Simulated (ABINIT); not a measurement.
Optical-spectrum calculation of MgTl (part 2 of 2)

The same run, continued: MgTl (Pm-3m, 2 atoms in the cell); Kohn-Sham DFT of a periodic cell, PBEsol, PseudoDojo NC SR PBEsol v0.4.1 standard, no spin polarisation (ABINIT 10.8.3); cutoff 1034.03 eV, 12×12×12 k-mesh, methfessel-paxton of 0.2 eV. The structure derives from an entry of the Crystallography Open Database.

Log, continued
```
 cartesian forces (hartree/bohr) at end:
    1     -0.00000000000000    -0.00000000000000    -0.00000000000000
    2     -0.00000000000000    -0.00000000000000    -0.00000000000000
 frms,max,avg= 0.0000000E+00 0.0000000E+00   0.000E+00  0.000E+00  0.000E+00 h/b

 cartesian forces (eV/Angstrom) at end:
    1     -0.00000000000000    -0.00000000000000    -0.00000000000000
    2     -0.00000000000000    -0.00000000000000    -0.00000000000000
 frms,max,avg= 0.0000000E+00 0.0000000E+00   0.000E+00  0.000E+00  0.000E+00 e/A
 length scales=  1.889726125908  1.889726125908  1.889726125908 bohr
              =  1.000000000000  1.000000000000  1.000000000000 angstroms
 Fermi (or HOMO) energy (hartree) =   0.20426   Average Vxc (hartree)=  -0.37460
 Eigenvalues (hartree) for nkpt=  56  k points:
 kpt#   1, nband= 16, wtk=  0.00463, kpt=  0.0417  0.0417  0.0417 (reduced coord)
  -2.60202   -1.38728   -1.38728   -1.38728   -0.22908   -0.22908   -0.21646   -0.21644
  -0.21644   -0.14786    0.27246    0.28522    0.28522    0.35758    0.41035    0.41035
      occupation numbers for kpt#   1
   2.00000    2.00000    2.00000    2.00000    2.00000    2.00000    2.00000    2.00000
   2.00000    2.00000    0.00000    0.00000    0.00000    0.00000    0.00000    0.00000
 prteigrs : prtvol=0 or 1, do not print more k-points.

--- !EnergyTerms
iteration_state     : {dtset: 1, }
comment             : Components of total free energy in Hartree
kinetic             :  6.50712790797448E+01
hartree             :  3.07259499497804E+01
xc                  : -2.68183115849388E+01
Ewald energy        : -7.08683494868710E+01
psp_core            :  3.31351464943144E+00
local_psp           : -9.29148018847277E+01
non_local_psp       : -2.85108110702733E+01
internal            : -1.20001530347854E+02
'-kT*entropy'       : -3.40717217237559E-05
total_energy        : -1.20001564419576E+02
total_energy_eV     : -3.26540891954305E+03
band_energy         : -1.54526225889475E+01
...

 Cartesian components of stress tensor (hartree/bohr^3)
  sigma(1 1)=  2.39867454E-05  sigma(3 2)=  0.00000000E+00
  sigma(2 2)=  2.39867454E-05  sigma(3 1)=  0.00000000E+00
  sigma(3 3)=  2.39867454E-05  sigma(2 1)=  0.00000000E+00

-Cartesian components of stress tensor (GPa)         [Pressure= -7.0571E-01 GPa]
- sigma(1 1)=  7.05714415E-01  sigma(3 2)=  0.00000000E+00
- sigma(2 2)=  7.05714415E-01  sigma(3 1)=  0.00000000E+00
- sigma(3 3)=  7.05714415E-01  sigma(2 1)=  0.00000000E+00

================================================================================
== DATASET  2 ==================================================================

--- !DatasetInfo
iteration_state: {dtset: 2, }
dimensions: {natom: 2, nkpt: 56, mband: 28, nsppol: 1, nspinor: 1, nspden: 1, mpw: 3671, }
cutoff_energies: {ecut:  38.0, pawecutdg:  -1.0, }
electrons: {nelect:   2.30000000E+01, charge:   0.00000000E+00, occopt:   6.00000000E+00, tsmear:   7.34986000E-03, }
meta: {optdriver: 0, ionmov: 0, optcell: 0, iscf: -3, paral_kgb: 0, }
...

 mkfilename : getden/=0, take file _DEN from output of DATASET   1.

 Real(R)+Recip(G) space primitive vectors, cartesian coordinates (Bohr,Bohr^-1):
 R(1)=  6.8559264  0.0000000  0.0000000  G(1)=  0.1458592  0.0000000  0.0000000
 R(2)=  0.0000000  6.8559264  0.0000000  G(2)=  0.0000000  0.1458592  0.0000000
 R(3)=  0.0000000  0.0000000  6.8559264  G(3)=  0.0000000  0.0000000  0.1458592
 Unit cell volume ucvol=  3.2225409E+02 bohr^3
 Angles (23,13,12)=  9.00000000E+01  9.00000000E+01  9.00000000E+01 degrees

 getcut: wavevector=  0.0000  0.0000  0.0000  ngfft=  40  40  40
         ecut(hartree)=     38.000   => boxcut(ratio)=   2.10250
--------------------------------------------------------------------------------

================================================================================

--- !BeginCycle
iteration_state: {dtset: 2, }
solver: {iscf: -3, nstep: 120, nline: 4, wfoptalg: 0, }
tolerances: {tolwfr: 1.00E-12, }
...

     iter   Etot(hartree)      deltaE(h)  residm     vres2
 Non-SCF case, kpt    1 (  0.04167  0.04167  0.04167), residuals and eigenvalues=
  4.26E-13  4.77E-13  2.15E-13  3.15E-13  7.59E-13  2.85E-13  4.70E-13  6.50E-13
  5.80E-13  8.52E-13  2.34E-13  3.67E-13  3.34E-13  4.95E-13  5.68E-13  7.02E-13
  5.89E-13  6.50E-13  7.13E-13  6.52E-13  7.93E-13  6.47E-13  9.42E-13  6.38E-13
  6.16E-13  1.08E-11  3.02E-11  5.37E-04
 -2.6020E+00 -1.3873E+00 -1.3873E+00 -1.3873E+00 -2.2908E-01 -2.2908E-01
 -2.1646E-01 -2.1644E-01 -2.1644E-01 -1.4786E-01  2.7246E-01  2.8522E-01
  2.8522E-01  3.5758E-01  4.1035E-01  4.1035E-01  6.6998E-01  6.7757E-01
  6.7757E-01  7.1907E-01  7.1907E-01  7.3260E-01  7.6219E-01  7.6219E-01
  7.6753E-01  8.2969E-01  8.2969E-01  1.0100E+00
 prteigrs : prtvol=0 or 1, do not print more k-points.

--- !ResultsGS
iteration_state: {dtset: 2, }
comment   : Summary of ground state results
lattice_vectors:
- [  6.8559264,   0.0000000,   0.0000000, ]
- [  0.0000000,   6.8559264,   0.0000000, ]
- [  0.0000000,   0.0000000,   6.8559264, ]
lattice_lengths: [   6.85593,    6.85593,    6.85593, ]
lattice_angles: [ 90.000,  90.000,  90.000, ] # degrees, (23, 13, 12)
lattice_volume:   3.2225409E+02
convergence: {deltae:  0.000E+00, res2:  0.000E+00, residm:  9.966E-13, diffor:  0.000E+00, }
etotal    :  -1.20001564E+02
entropy   :   0.00000000E+00
fermie    :   2.04257653E-01
cartesian_stress_tensor: null
pressure_GPa: null
xred      :
- [  5.0000E-01,   5.0000E-01,   5.0000E-01, Tl]
- [  0.0000E+00,   0.0000E+00,   0.0000E+00, Mg]
cartesian_forces: null
force_length_stats: {min: null, max: null, mean: null, }
...

 Integrated electronic density in atomic spheres:
 ------------------------------------------------
 Atom  Sphere_radius  Integrated_density
    1        2.00000          9.37064671
    2        2.00000          8.26484912
================================================================================

 ----iterations are completed or convergence reached----

 Mean square residual over all n,k,spin=   48.988E-14; max=  99.660E-14
 reduced coordinates (array xred) for    2 atoms
       0.500000000000      0.500000000000      0.500000000000
       0.000000000000      0.000000000000      0.000000000000

 cartesian coordinates (angstrom) at end:
    1      1.81400000000000     1.81400000000000     1.81400000000000
    2      0.00000000000000     0.00000000000000     0.00000000000000
 length scales=  1.889726125908  1.889726125908  1.889726125908 bohr
              =  1.000000000000  1.000000000000  1.000000000000 angstroms
 Eigenvalues (hartree) for nkpt=  56  k points:
 kpt#   1, nband= 28, wtk=  0.00463, kpt=  0.0417  0.0417  0.0417 (reduced coord)
  -2.60202   -1.38728   -1.38728   -1.38728   -0.22908   -0.22908   -0.21646   -0.21644
  -0.21644   -0.14786    0.27246    0.28522    0.28522    0.35758    0.41035    0.41035
   0.66998    0.67757    0.67757    0.71907    0.71907    0.73260    0.76219    0.76219
   0.76753    0.82969    0.82969    1.00996
      occupation numbers for kpt#   1
   2.00000    2.00000    2.00000    2.00000    2.00000    2.00000    2.00000    2.00000
   2.00000    2.00000    0.00000    0.00000    0.00000    0.00000    0.00000    0.00000
   0.00000    0.00000    0.00000    0.00000    0.00000    0.00000    0.00000    0.00000
   0.00000    0.00000    0.00000    0.00000
 prteigrs : prtvol=0 or 1, do not print more k-points.

--- !EnergyTerms
iteration_state     : {dtset: 2, }
comment             : Components of total free energy in Hartree
kinetic             :  6.50712796299260E+01
hartree             :  3.07259499497804E+01
xc                  : -2.68183115849388E+01
Ewald energy        : -7.08683494868710E+01
psp_core            :  3.31351464943144E+00
local_psp           : -9.29148018847277E+01
non_local_psp       : -2.85108114356020E+01
internal            : -1.20001530163002E+02
'-kT*entropy'       : -3.40717213720857E-05
total_energy        : -1.20001564234723E+02
...

--- !EnergyTermsDC
iteration_state     : {dtset: 2, }
comment             : '"Double-counting" decomposition of free energy'
band_energy         : -1.54526225747957E+01
Ewald energy        : -7.08683494868710E+01
psp_core            :  3.31351464943144E+00
xc_dc               : -3.69940729356204E+01
internal            : -1.20001530347856E+02
'-kT*entropy'       : -3.40717213720857E-05
total_energy_dc     : -1.20001564419577E+02
...

================================================================================
== DATASET  3 ==================================================================

--- !DatasetInfo
iteration_state: {dtset: 3, }
dimensions: {natom: 2, nkpt: 56, mband: 24, nsppol: 1, nspinor: 1, nspden: 1, mpw: 3671, }
cutoff_energies: {ecut:  38.0, pawecutdg:  -1.0, }
electrons: {nelect:   2.30000000E+01, charge:   0.00000000E+00, occopt:   6.00000000E+00, tsmear:   7.34986000E-03, }
meta: {optdriver: 8, wfk_task: 7, }
...

 mkfilename : getwfk/=0, take file _WFK from output of DATASET   2.

--------------------------------------------------------------------------------

 Computation of velocity matrix elements (DDK)

 Parameters extracted from the Abinit header:
    ecut:     38.0
    nkpt:    1728
    mband:   28
    nsppol:  1
    nspinor: 1
    useylm:  0
    inclvkb: 2
    bmin: 1, bmax: 28
    Computing diagonal and off-diagonal matrix elements
    Between band index bmin: 1, bmax: 28

== END DATASET(S) ==============================================================
================================================================================

 -outvars: echo values of variables after computation  --------
            acell      1.8897261259E+00  1.8897261259E+00  1.8897261259E+00 Bohr
           etotal1    -1.2000156442E+02
           etotal2    -1.2000156442E+02
           etotal3     0.0000000000E+00
            fcart1    -0.0000000000E+00 -0.0000000000E+00 -0.0000000000E+00
                      -0.0000000000E+00 -0.0000000000E+00 -0.0000000000E+00
            fcart3     0.0000000000E+00  0.0000000000E+00  0.0000000000E+00
                       0.0000000000E+00  0.0000000000E+00  0.0000000000E+00
            rprim      3.6280000000E+00  0.0000000000E+00  0.0000000000E+00
                       0.0000000000E+00  3.6280000000E+00  0.0000000000E+00
                       0.0000000000E+00  0.0000000000E+00  3.6280000000E+00
           strten1     2.3986745437E-05  2.3986745437E-05  2.3986745437E-05
                       0.0000000000E+00  0.0000000000E+00  0.0000000000E+00
           strten3     0.0000000000E+00  0.0000000000E+00  0.0000000000E+00
                       0.0000000000E+00  0.0000000000E+00  0.0000000000E+00
           xangst      1.8140000000E+00  1.8140000000E+00  1.8140000000E+00
                       0.0000000000E+00  0.0000000000E+00  0.0000000000E+00
             xred      5.0000000000E-01  5.0000000000E-01  5.0000000000E-01
                       0.0000000000E+00  0.0000000000E+00  0.0000000000E+00
 Calculation completed.
```

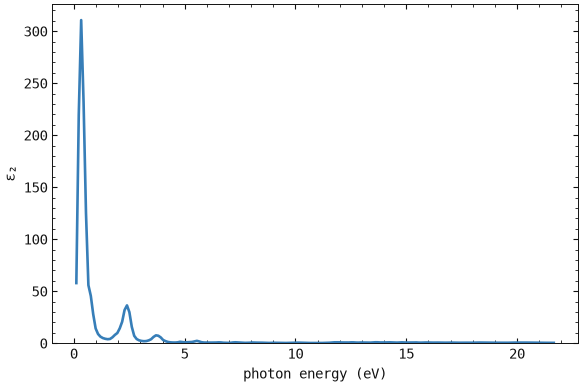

Imaginary part of the dielectric function (first component that the program prints). The highest peak, 310.6, lies at 0.33 eV.

The run was set up as follows.

The input
```
# Datasets
ndtset 3

# Pseudopotentials
pp_dirpath "./"
pseudos "Tl.upf, Mg.upf"

# Structure
acell 3*1.0 Angstrom
rprim
     3.6280000000     0.0000000000     0.0000000000
     0.0000000000     3.6280000000     0.0000000000
     0.0000000000     0.0000000000     3.6280000000
ntypat 2
znucl 81 12
natom 2
typat 1 2
xred
            1/2            1/2            1/2
            0.0            0.0            0.0

# Plane-wave basis
ecut 1034.032677 eV

# k points
ngkpt 12 12 12
nshiftk 1
shiftk 0.5 0.5 0.5
istwfk *1

# Exchange and correlation
ixc -116133

# Bands and occupations
occopt 6
tsmear 0.00734986

# SCF cycle
nstep 80

# Output
iomode 3
prteig 0
prtebands 0

# Dataset 1: ground state
nband1 16
tolvrs1 1.0e-12
prtden1 1
prtwf1 0
kptopt1 1

# Dataset 2: empty bands at fixed density
iscf2 -3
getden2 1
nband2 28
nbdbuf2 4
tolwfr2 1.0e-12
nstep2 120
prtden2 0
kptopt2 1

# Dataset 3: wave functions and velocity matrix elements in the full zone
optdriver3 8
wfk_task3 "wfk_optics_fullbz"
getwfk3 2
nband3 24
kptopt3 1
prtevk3 1
inclvkb3 2
```

File optic.abi
```
&FILES
 ddkfile_1 = 'runo_DS3_1_EVK.nc',
 ddkfile_2 = 'runo_DS3_2_EVK.nc',
 ddkfile_3 = 'runo_DS3_3_EVK.nc',
 wfkfile = 'runo_DS3_WFK.nc'
/
&PARAMETERS
 broadening = 0.003675,
 domega = 0.002,
 maxomega = 0.8,
 scissor = 0.000000,
 tolerance = 0.002
/
&COMPUTATIONS
 num_lin_comp = 1,
 lin_comp = 11,
 num_nonlin_comp = 0
/
```

Run as:
```bash
abinit run.abi > log 2>&1
optic optic.abi > optic.log 2>&1
```

Key numbers

- outcome: converged
- space group (tolerance 0.01 Å): Pm-3m (221)
- electrons treated: 23
- free energy: −3265.4089 eV
- Fermi energy: 5.558 eV
- pressure: −0.71 GPa
- largest force (length of the vector): under 0.001 eV/Å
- hardware: 1 thread of Intel Xeon (Sapphire Rapids), 32 GiB of memory available, shared host
- wall time: 5.2 min
- peak memory: 2.9 GiB

Notes

Points of doubt noted for this run: no intraband term. Spin–orbit coupling is left out, which matters for Tl.
